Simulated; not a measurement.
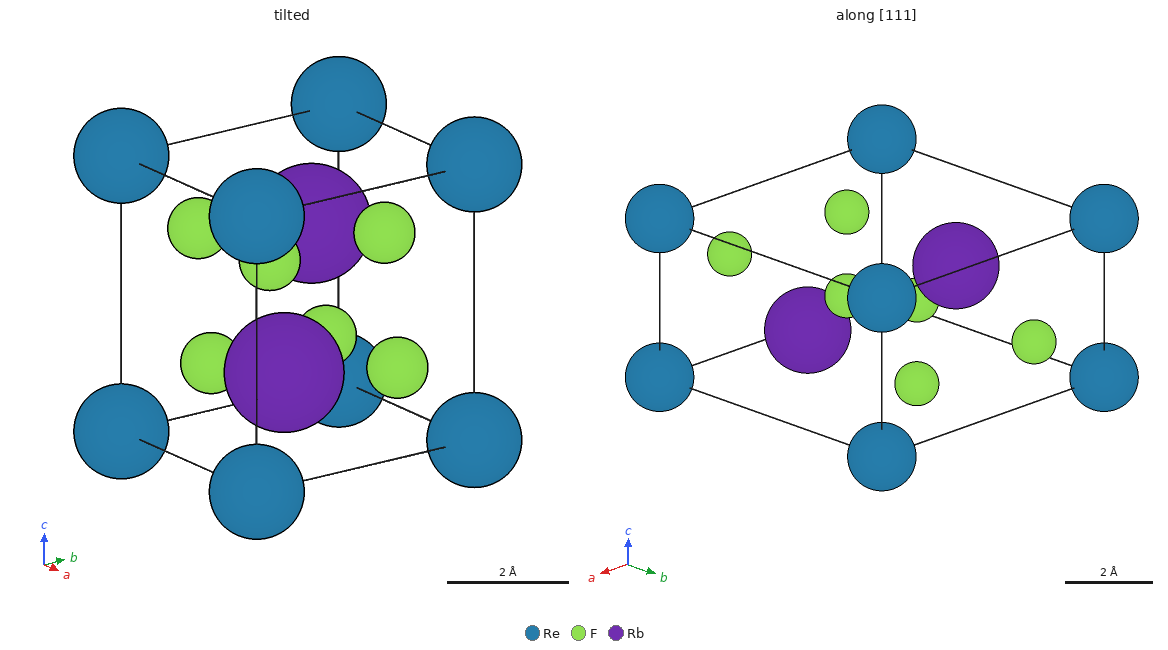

The crystal in a spheres-only representation, seen slightly off an axis and along [111]. Atoms at the boundary of the conventional unit cell (the box) are drawn once for each face, edge or corner they touch. Cell: a = 5.935 Å, b = 5.935 Å, c = 4.672 Å, α = 90.00°, β = 90.00°, γ = 120.00°.

Caption:

The structure is one of Rb$_{2}$ReF$_{6}$. It belongs to space group P-3m1 (No. 164) and has a primitive hexagonal lattice. With Z = 1, the cell contains 2 Rb, 1 Re, 6 F. Around each Re lie six F in an octahedral arrangement at about 1.9 Å. The coordination shell of F holds four Rb and one Re in a distorted square pyramidal arrangement (about 2.9 to 3.0 Å to Rb, 1.9 Å to Re). Each Rb atom is coordinated by twelve F in a distorted anticuboctahedral arrangement at about 2.9 to 3.0 Å.

This is a structure as deposited in the Crystallography Open Database, scaled to 97.2 % of the listed volume, not relaxed. The program was used for an electronic-structure calculation on it.

At this level of theory the cell isn't at rest (compressed, at 8 GPa and force components up to 1.0 eV/Å), so its distances can differ from those at equilibrium, the more so the softer the solid.

Cost: the run behind this (9 atoms in its input) took 2.2 min of wall time on one thread (processor not recorded). The program was a development build.
